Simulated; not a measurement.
**Run report: PbSe, band-structure calculation**

System: PbSe (2 atoms in the cell).
Method: DFT, PBEsol, all-electron LAPW, scalar-relativistic, no spin polarisation.

The structure derives from an entry of the Crystallography Open Database. It belongs to a series of runs on one base structure; here: functional pbesol.

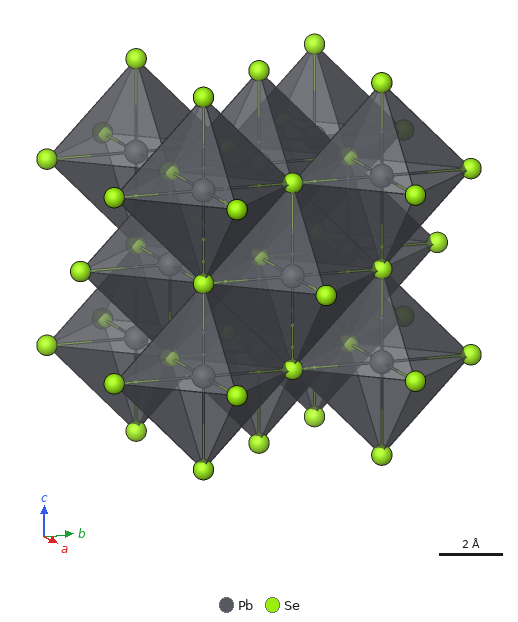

*The input geometry (polyhedral view of the cell 4 times as large as that of the calculation, set on its symmetry axes, seen slightly off an axis; polyhedra are completed across the faces of the cell). An atom can appear more than once, as a periodic image.*

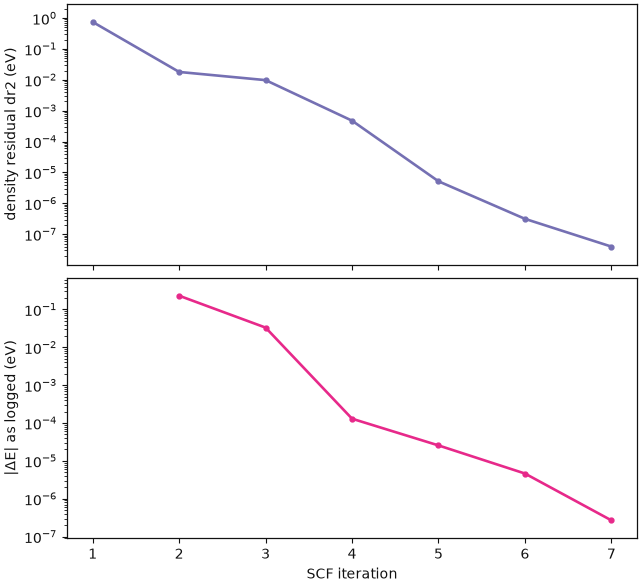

*Convergence of the self-consistent field: density residual dr2 and size of the energy change against the SCF iteration.*

The residual falls at every step.

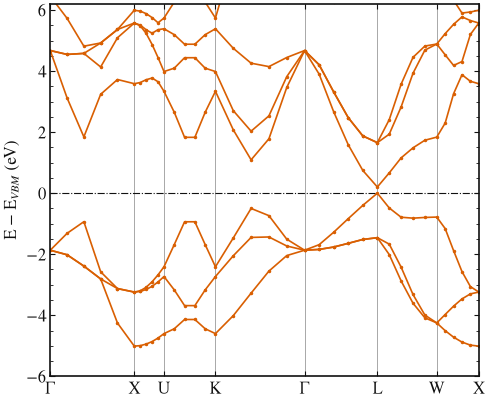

*Band structure along Γ–X–U–K–Γ–L–W–X, with energies from the valence-band top.*

There is a gap of 0.20 eV on this path, direct, at L.

The input and output of the run follow.

The input:
```yaml
crystal:
  lattice:
    - [0.0, 3.06215, 3.06215]
    - [3.06215, 0.0, 3.06215]
    - [3.06215, 3.06215, 0.0]
  atoms:
    - { symbol: Pb, position: [0.0, 0.0, 0.0] }
    - { symbol: Se, position: [0.5, 0.5, 0.5] }
kpoints:
  mp_grid: { grid: [9, 9, 9] }
  band_path:
    path:
      - [0.0, 0.0, 0.0]
      - [0.5, 0.0, 0.5]
      - [0.625, 0.25, 0.625]
      - [0.375, 0.375, 0.75]
      - [0.0, 0.0, 0.0]
      - [0.5, 0.5, 0.5]
      - [0.5, 0.25, 0.75]
      - [0.5, 0.0, 0.5]
    npoints: 5
scf:
  occupations: { method: fermi_dirac, width: 0.01 }
hamiltonian:
  xc: pbesol
  pseudopotentials: { kind: all_electron, lapw: { basis_error: 0.00025 } }
output:
  forces: true
  stress: true
  eigenvalues: true
```

Run as:
```bash
dft run input.yaml --threads 1 --pin off --max-ram 2048MiB --backend cpu --events-out ev --progress --plain --runs-dir out
```

Output:
```
LAPW: plane waves up to 7.605 Å⁻¹, error target 2.5e-4 eV per atom; small_component_spin mean_spin; Se in spheres of 1.450 Å, 24 of its electrons in bands, Dirac shells []; Pb in spheres of 1.613 Å, 36 of its electrons in bands, Dirac shells [] (how accurate: hamiltonian.pseudopotentials.lapw.basis_error, Limitations)
Engine: dft, x86_64-unknown-linux-gnu
Pseudopotentials: kind: all_electron
Pseudopotential: Pb, LAPW, valence charge 36, lapw/all_electron/scalar/gaussian/Pb, Koelling and Harmon's equation, gaussian nucleus
Pseudopotential: Se, LAPW, valence charge 24, lapw/all_electron/scalar/gaussian/Se, Koelling and Harmon's equation, gaussian nucleus
Functional definition: PBEsol
  exchange = pbesol_x
  correlation = pbesol_c
Crystal: 2 atoms, lattice volume = 57.426 Å³
Basis set: ecut = 220.36617638381207 eV, 411 PW (Γ), exchange–correlation at level 2
Bands: 36, of which v1, the nominal top of the filled ones, is band 30 counted from 1 (29 counted from 0)
Symmetry: 48 space group operations
Space group: Fm-3m (ITA 225), of the structure as read, at distance tolerance 3.9e-5 Å
k-points: 35 of 729
Non-local potential: Pb, projectors of the file, none
Non-local potential: Se, projectors of the file, none
Initial density: superposition of atomic densities (chi_scale 0.1, normalization cell, long waves kept (reshape's long-wave potential 0.00 eV rms))
Initial wavefunctions: plane waves of lowest kinetic energy (no species holds an atomic orbital)
Functional: x = pbesol(κ = 0.804, μ = 0.12345679012345678), c = pbesol(β = 0.046)
iter 1 solved again at ethr=1.25e-3 eV; its pass at ethr=1.00e-1 eV (dr2=7.48e-1 eV) is discarded
SCF iter   1: F=—  HF=-633997.301176 eV  |F-HF|=—  |Δ(HF+E_count)|=         —  Δρ=2.33e-2  dr2=7.48e-1  ethr=1.25e-3  ⟨swp⟩=2.1  Hψ=7748  notcnv=0
preconditioner: auto → none  [insulator: Δε(μ)=0.848 eV  Ē_g=16.789 eV  σ=0.010 eV  W_gap=1.00  n_scr=14 (ndim 8)  ℏωp=21.9 eV  f_vac=0.120  D(μ)=0.00/eV (n_scr^D=0)  ε∞_Penn≈2.7]
iter 2 solved again at ethr=2.99e-5 eV; its pass at ethr=1.25e-3 eV (dr2=1.80e-2 eV) is discarded
SCF iter   2: F=—  HF=-633997.069842 eV  |F-HF|=—  |Δ(HF+E_count)|=   2.31e-1  Δρ=5.29e-3  dr2=1.80e-2  ethr=2.99e-5  ⟨swp⟩=2.2  Hψ=6777  notcnv=0
SCF iter   3: F=—  HF=-633997.036612 eV  |F-HF|=—  |Δ(HF+E_count)|=   3.32e-2  Δρ=3.14e-3  dr2=9.79e-3  ethr=2.99e-5  ⟨swp⟩=2.8  Hψ=4024  notcnv=0
SCF iter   4: F=—  HF=-633997.036482 eV  |F-HF|=—  |Δ(HF+E_count)|=   1.30e-4  Δρ=7.85e-4  dr2=4.76e-4  ethr=1.63e-5  ⟨swp⟩=2.0  Hψ=3955  notcnv=0
SCF iter   5: F=—  HF=-633997.036507 eV  |F-HF|=—  |Δ(HF+E_count)|=   2.56e-5  Δρ=9.78e-5  dr2=5.19e-6  ethr=7.93e-7  ⟨swp⟩=2.0  Hψ=3745  notcnv=0
SCF iter   6: F=—  HF=-633997.036512 eV  |F-HF|=—  |Δ(HF+E_count)|=   4.63e-6  Δρ=1.67e-5  dr2=3.16e-7  ethr=8.65e-9  ⟨swp⟩=2.8  Hψ=3818  notcnv=0
SCF iter   7: F=-633997.036512 eV  HF=-633997.036512 eV  |F-HF|=2.56e-8  |Δ(HF+E_count)|=   2.68e-7  Δρ=5.75e-6  dr2=3.99e-8  ethr=5.27e-10  ⟨swp⟩=2.0  Hψ=3745  notcnv=0
SCF 1 converged in 7 iterations: F = -633997.036512 eV  dr2 = 3.99e-8
NSCF: frozen V_eff on 36 k-points
SCF converged after 7 iterations
Free energy (F): -633997.036512 eV
Harris-Foulkes:  -633997.036512 eV  (|F-HF|=2.56e-8)
Internal energy: -633997.036512 eV  (E = F + TS)
E sigma→0 (E₀):  -633997.036512 eV
Fermi energy:    11.697103 eV
--- Per-component energies (eV) ---
  E_band       = -3862.273269
  E_kinetic    = 722373.292411
  E_xc         = -12777.450487
  E_electrostatic = -1343592.878436  (all electrons and nuclei)
  E_smearing   = -0.000000  (= −TS)
  E_closure    = 0.000000  (closes the sum)
  E_atoms      = -633988.145556  (free atoms, spherical and without spin; not in F)
  Σ components = -633997.036512   (vs F -633997.036512, Δ=0.00e0)
  Basis errors (estimates in eV, not in F): energy 9.5e-5 per atom: plane waves 8.4e-5 (4.6e-5 summed), levels above the bands 0.0e0, relativity 4.5e-9, radial functions 1.1e-5, core shells 1.7e-8; eigenvalues (radial functions only) 8.7e-7; not estimated: angular momenta, meshes, grids; target (lapw.basis_error) 2.5e-4; muffin-tin radii Se 1.450 Å, Pb 1.613 Å
--- Forces (eV/Å), atoms counted from 1 ---
  atom   1  Pb     0.00000000    -0.00000000     0.00000000
  atom   2  Se    -0.00000000     0.00000000    -0.00000000
  max |Σ_I F_I| component: 1.77e-30 eV/Å
--- Stress (GPa, compression-positive) ---
       -0.576103       0.000000      -0.000000
        0.000000      -0.576103      -0.000000
       -0.000000      -0.000000      -0.576103
  P = ⅓ Tr σ = -0.5761 GPa (-5.761 kbar)
--- Band table (eV; the first three rows and the last of 35) ---
  k-point 0: bands = ["-195.5978", "-135.2620", "-135.2620", "-135.2620", "-127.8899", "-116.9398", "-116.9374", "-116.9374", "-116.9374", "-116.9355", "-116.9355", "-116.9355", "-69.6804", "-69.6804", "-69.6804", "-35.6955", "-35.6955", "-35.6931", "-35.6931", "-35.6931", "-5.1913", "-5.1913", "-5.1913", "-5.1906", "-5.1906", "-2.0263", "5.2455", "9.7048", "9.7048", "9.7048", "16.2473", "16.2473", "16.2473", "18.0282", "18.0282", "18.0282"]
  k-point 1: bands = ["-195.5978", "-135.2620", "-135.2620", "-135.2620", "-127.8899", "-116.9398", "-116.9374", "-116.9374", "-116.9374", "-116.9355", "-116.9355", "-116.9355", "-69.6804", "-69.6804", "-69.6804", "-35.6955", "-35.6955", "-35.6931", "-35.6931", "-35.6931", "-5.1936", "-5.1936", "-5.1909", "-5.1873", "-5.1873", "-1.9323", "4.9310", "9.7371", "9.7371", "9.9242", "15.3385", "15.6897", "15.6897", "17.8351", "18.3069", "18.3069"]
  k-point 2: bands = ["-195.5978", "-135.2620", "-135.2620", "-135.2620", "-127.8899", "-116.9398", "-116.9374", "-116.9374", "-116.9374", "-116.9355", "-116.9355", "-116.9355", "-69.6804", "-69.6804", "-69.6804", "-35.6955", "-35.6955", "-35.6931", "-35.6931", "-35.6931", "-5.2009", "-5.2009", "-5.1898", "-5.1774", "-5.1774", "-1.6683", "4.1965", "9.8328", "9.8328", "10.3937", "13.9802", "14.6895", "14.6895", "17.8820", "19.0087", "19.0087"]
  k-point 34: bands = ["-195.5978", "-135.2620", "-135.2620", "-135.2620", "-127.8899", "-116.9398", "-116.9374", "-116.9374", "-116.9374", "-116.9355", "-116.9355", "-116.9355", "-69.6804", "-69.6804", "-69.6804", "-35.6955", "-35.6954", "-35.6931", "-35.6931", "-35.6930", "-5.2810", "-5.1916", "-5.1841", "-5.1724", "-5.1474", "-0.5884", "3.5042", "7.4013", "7.5140", "10.6755", "13.4821", "16.2464", "16.4888", "18.7852", "19.6276", "23.3318"]
```

Summary:

```csv
quantity,value
outcome,converged
space group (tolerance 0.01 Å),Fm-3m (225)
electrons in bands,60
free energy,−633997.0365 eV
Fermi energy,11.697 eV
gap on the k-point mesh,0.65 eV
pressure,−0.58 GPa
largest force (length of the vector),under 0.001 eV/Å
hardware,"1 thread of AMD EPYC (Zen 3), 32 GiB of memory available, shared host"
wall time,23 s
peak memory,0.39 GiB
```

Remarks:

Spin–orbit coupling is left out, which matters for Pb.
